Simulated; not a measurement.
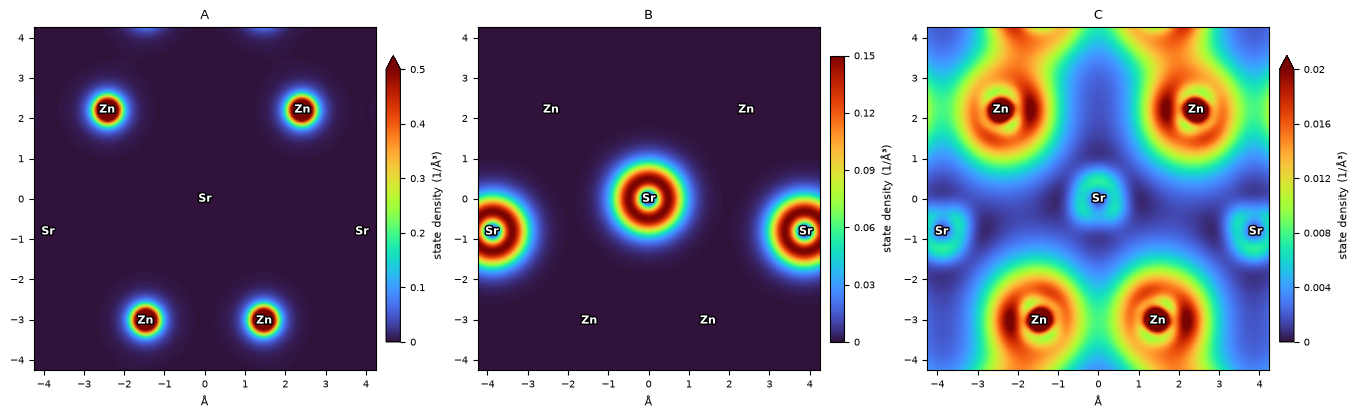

SrZn2: densities of the states in three energy windows, on the (100) plane of the conventional cell.

Space group Imma.

Computed with DFT PBE, scalar-relativistic, plane waves, PAW.

In a PAW calculation such maps are meaningful between the atoms, not at the nuclei.

**The windows, about the Fermi level, are −17.74 to −17.41 eV, −7.3 to −4.9 eV and −4.9 to −2.4 eV. Which panel shows which?**

Panel A: −7.3 to −4.9 eV, the lower third of the occupied valence band, mainly Zn 3d (95 %).
Panel B: −17.74 to −17.41 eV, a separate group of bands (semicore or deep states), mainly Sr 4p (over 95 %).
Panel C: −4.9 to −2.4 eV, the middle third of the occupied valence band, mainly Zn 4s (85 %) and Sr 5s (10 %).
The characters are Löwdin shares on a minimal set of atomic orbitals.

Cost: of two timed runs behind this (inputs of 6 atoms), the shorter took 56 s of wall time and the longer 76 s, on 2 threads of Arm Neoverse N1. The hosts were shared with other jobs. The program was a development build.
